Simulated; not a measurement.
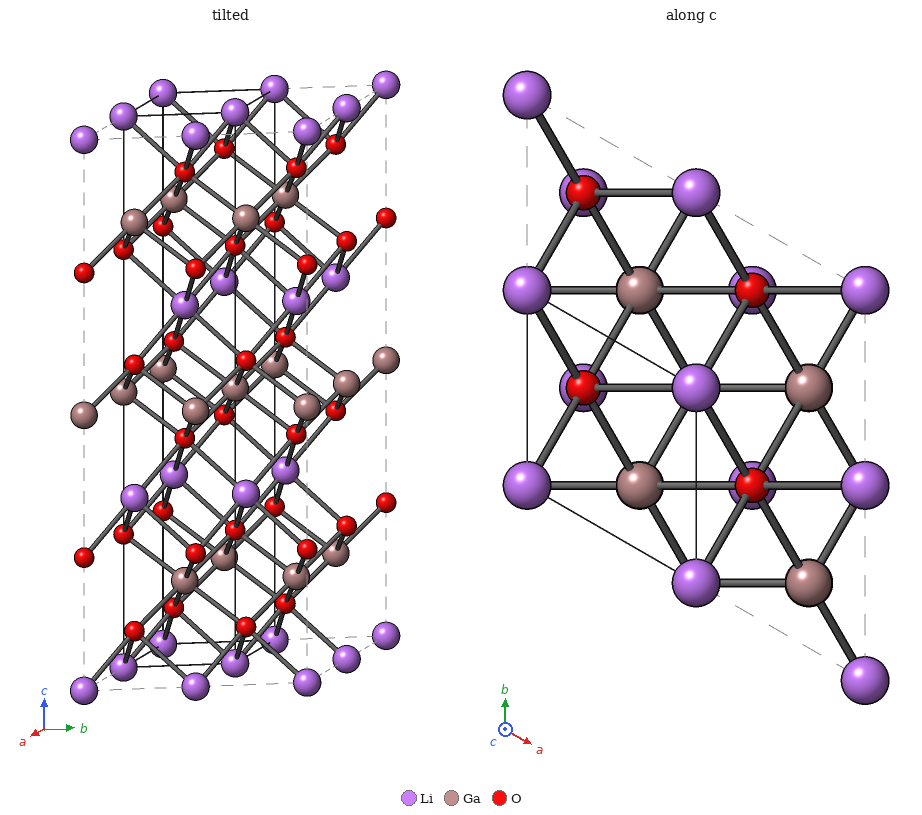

We look at a ball-and-stick model of the crystal slightly off an axis and along the c axis. Shown are 2×2×1 repeats of the conventional unit cell, one of them outlined in solid lines.

LiGaO2, space group R-3m (No. 166), a = 2.91 Å, b = 2.91 Å, c = 14.54 Å, α = 90.00°, β = 90.00°, γ = 120.00°.

The calculation used DFT LDA, scalar-relativistic, plane waves, PAW, with plane-wave cutoff 420 eV, k-points about 0.28 Å⁻¹ apart, Gaussian smearing of 0.05 eV, no spin polarisation.

Q: What is the band gap, if any?

A: An insulator at this level, with a gap of 4.01 eV on the k-mesh (the true edges may lie between mesh points, so the gap can be somewhat smaller).

Q: Would the cell expand or shrink if it could?

A: The computed pressure is -7.0 GPa (stretched: it would shrink). The stress isn't hydrostatic: its largest component is 7.9 GPa in size.

Origin of the cell: a structure as deposited in the Crystallography Open Database. The cell was then strained or its atoms displaced on purpose. It was run through an electronic-structure code as a DFT input.

At this level of theory the cell isn't at rest (stretched, at -7 GPa), so its distances can differ from those at equilibrium, the more so the softer the solid.

Cost: the LDA single point behind this (4 atoms in its input) took 3.1 s of wall time on one thread (processor not recorded). The program was a development build.
